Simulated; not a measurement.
**SnO$_{2}$: 5 runs along one coordinate**

System: SnO$_{2}$ (C222₁, 6 atoms in the cell).
Method: DFT PBE+D3(BJ), scalar-relativistic, plane waves, PAW, no spin polarisation.

The 5 runs differ only in the geometry, by a shift of atoms along one path in a fixed cell. The shift s is measured from run 3: O5 moves along the Cartesian direction (−1.00, 0.00, 0.00), and Sn1, Sn2, O3, O4 and O6 with it in fixed proportion. The structure derives from a Materials Project entry.

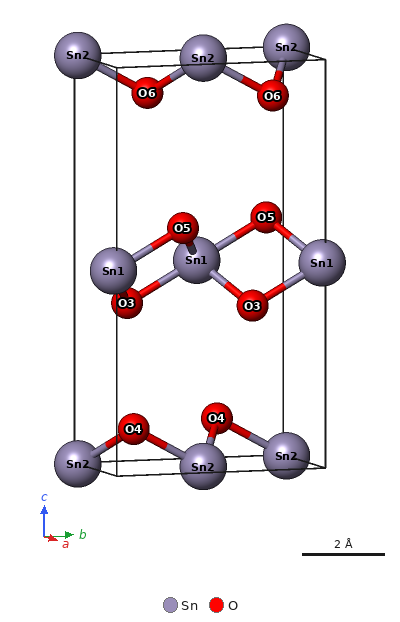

Figure 1. The structure of run 3 (ball-and-stick view of the cell 2 times as large as that of the calculation, set on its symmetry axes, seen slightly off an axis; atoms are numbered from 1 in the order of the input).

### Input of run 3
```yaml
crystal:
  lattice:
    - [3.1309003151, 0.0, 0.0]
    - [-1.5654501576, 2.7114392096, 0.0]
    - [0.0, 0.0, 10.0747363625]
  atoms:
    - { symbol: Sn, position: [-0.0779839477, 0.0, 0.5] }
    - { symbol: Sn, position: [0.0779839477, 0.0, 0.0] }
    - { symbol: O, position: [0.5876925777, 0.3333333333, 0.4017901351] }
    - { symbol: O, position: [0.7456407556, 0.3333333333, 0.0982098649] }
    - { symbol: O, position: [0.2543592444, 0.6666666667, 0.5982098649] }
    - { symbol: O, position: [0.4123074223, 0.6666666667, 0.9017901351] }
basis:
  ecutwfc: 520.0
kpoints:
  mp_grid: { grid: [12, 12, 4] }
hamiltonian:
  xc: pbe
  dispersion: d3bj
scf:
  occupations: { method: gaussian, width: 0.05 }
output:
  forces: true
  stress: true
  eigenvalues: true
```

Command:
```bash
dft run input.yaml --threads 2 --pin off --max-ram 4096MiB --backend cpu --events-out ev --progress --plain --runs-dir out
```

Run 2 differs from it as follows:
```diff
-    - { symbol: Sn, position: [-0.0779839477, 0.0, 0.5] }
-    - { symbol: Sn, position: [0.0779839477, 0.0, 0.0] }
-    - { symbol: O, position: [0.5876925777, 0.3333333333, 0.4017901351] }
-    - { symbol: O, position: [0.7456407556, 0.3333333333, 0.0982098649] }
-    - { symbol: O, position: [0.2543592444, 0.6666666667, 0.5982098649] }
-    - { symbol: O, position: [0.4123074223, 0.6666666667, 0.9017901351] }
+    - { symbol: Sn, position: [-0.0389919738, 0.0, 0.5] }
+    - { symbol: Sn, position: [0.0389919738, 0.0, 0.0] }
+    - { symbol: O, position: [0.6271796222, 0.3333333333, 0.4017901351] }
+    - { symbol: O, position: [0.7061537111, 0.3333333333, 0.0982098649] }
+    - { symbol: O, position: [0.2938462889, 0.6666666667, 0.5982098649] }
+    - { symbol: O, position: [0.3728203778, 0.6666666667, 0.9017901351] }
```

### Results, with one run withheld

```csv
run,shift s of O5 (Å),"free energy per atom, from the lowest run given (meV)",pressure (GPa),gap on the mesh (eV),force along the path (eV/Å)
1,−0.2473,11.13,12.39,2.58,0.000
2,−0.1236,?,?,?,?
3,0.0000,8.28,12.31,2.61,0.127
4,0.1236,5.37,12.23,2.65,0.150
5,0.3709,0.00,12.10,2.72,0.089
```

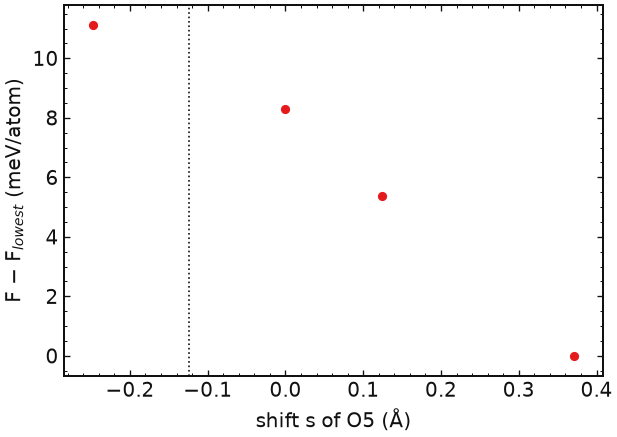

Figure 2. Free energy per atom of the runs given; the dotted line marks run 2.

Estimate the energy of run 2 from the others.

A quadratic polynomial in the coordinate, fitted to the 4 runs given, misses them by at most 0.33 meV per atom. With x = s − 0.0618, it reads F = 6.8775 − 18.217 x − 13.737 x² (meV per atom). At run 2 it gives 9.78 meV per atom, and the run itself gives 10.37. The slope of the fit gives a force −dF/ds of 0.079 eV/Å along the path (summed over the atoms that move), and the printed forces give 0.072 eV/Å. The fit has no minimum inside this range. The gap on the mesh goes, without turning, from 2.58 eV in run 1 to 2.72 eV in run 5; run 2 has 2.59 eV. These are gaps of this functional on this mesh, which can miss the band edges; they aren't the measured gap.

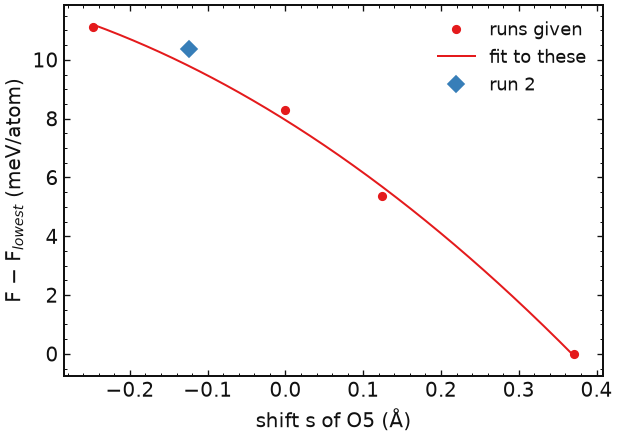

Figure 3. The fit and the withheld run.

### Output, shortened to warnings, some set-up lines, iterations and results (run 2)
```
Basis set: ecut = 520 eV, 2299 PW (Γ), exchange–correlation on 48×48×150 points (8 copies of the dense FFT grid, shifted against one another)
Symmetry: 4 space group operations
k-points: 129 of 576 (time reversal used)
Initial density: superposition of atomic densities (neutral atoms: chi_scale 0, normalization atom), corrected by the library's trained network
[...]
SCF iter   1: F=—  HF=-14317.767158 eV  |F-HF|=—  |Δ(HF+E_count)|=         —  Δρ=1.87e-3  dr2=1.05e-3  ethr=1.77e-3  ⟨swp⟩=6.8  Hψ=19231  notcnv=0
SCF iter   2: F=—  HF=-14317.769571 eV  |F-HF|=—  |Δ(HF+E_count)|=   2.41e-3  Δρ=9.59e-4  dr2=2.83e-4  ethr=2.02e-6  ⟨swp⟩=3.0  Hψ=9049  notcnv=0  defer=18
SCF iter   3: F=—  HF=-14317.770030 eV  |F-HF|=—  |Δ(HF+E_count)|=   4.59e-4  Δρ=2.27e-4  dr2=4.31e-5  ethr=5.44e-7  ⟨swp⟩=2.0  Hψ=7188  notcnv=0  defer=1
SCF iter   4: F=—  HF=-14317.770007 eV  |F-HF|=—  |Δ(HF+E_count)|=   2.30e-5  Δρ=8.53e-5  dr2=4.92e-6  ethr=8.29e-8  ⟨swp⟩=2.0  Hψ=6800  notcnv=0  defer=1
SCF iter   5: F=—  HF=-14317.770009 eV  |F-HF|=—  |Δ(HF+E_count)|=   2.23e-6  Δρ=3.48e-5  dr2=9.62e-7  ethr=9.46e-9  ⟨swp⟩=2.0  Hψ=7234  notcnv=0  defer=1
SCF iter   6: F=-14317.770010 eV  HF=-14317.770010 eV  |F-HF|=7.08e-8  |Δ(HF+E_count)|=   4.30e-7  Δρ=1.03e-5  dr2=6.38e-8  ethr=1.92e-10  ⟨swp⟩=8.0  Hψ=21075  notcnv=0
SCF 1 converged in 6 iterations: F = -14317.770010 eV  dr2 = 6.38e-8
SCF converged after 6 iterations
Free energy (F): -14317.770010 eV
Harris-Foulkes:  -14317.770010 eV  (|F-HF|=7.08e-8)
Internal energy: -14317.770010 eV  (E = F + TS)
E sigma→0 (E₀):  -14317.770010 eV
Fermi energy:    7.573657 eV
--- Per-component energies (eV) ---
  E_band       = -263.258775
  E_kinetic    = 1086.204257
  E_local      = -4440.137252  (includes V_loc(G=0)·N_el)
  E_nonlocal   = 134.837046
  E_hartree    = 2205.241547
  E_xc         = -1056.597708
  E_vxc        = -565.938611  (∫ρ·V_xc dr)
  E_paw        = -8928.155333  (= ΣΔE_a)
  E_vpaw       = -888.718538  (= ΣTr[D̂ρ^β])
  E_aug_tail   = 0.003100  (compensation charges beyond the density's cutoff)
  E_ewald      = -3318.094397
  E_disp       = -1.071270  (pairwise vdW)
  E_smearing   = -0.000000  (= −TS)
  E_closure    = -0.000000  (closes the sum)
  Σ components = -14317.770010   (vs F -14317.770010, Δ=0.00e0)
--- Forces (eV/Å), atoms counted from 1 ---
  atom   1  Sn    -0.03291913    -0.00000000     0.00000000
  atom   2  Sn     0.03291913     0.00000000     0.00000000
  atom   3  O     -0.00182526    -0.00054299    -0.94980002
  atom   4  O      0.00182526    -0.00054299     0.94980002
  atom   5  O     -0.00182526     0.00054299     0.94980002
  atom   6  O      0.00182526     0.00054299    -0.94980002
  max |Σ_I F_I| component: 0.00e0 eV/Å
--- Stress (GPa, compression-positive) ---
       14.894772       0.000000       0.000000
        0.000000      14.865212       0.000000
        0.000000       0.000000       7.339680
  P = ⅓ Tr σ = 12.3666 GPa (123.666 kbar)
```

Cost: 5 timed runs behind this (PBE+D3(BJ) single point; inputs of 6 atoms) needed 6.3 to 23 s of wall time each (median 22 s), on 2 threads of Arm Neoverse V1. The hosts were shared, and the program was a development build.
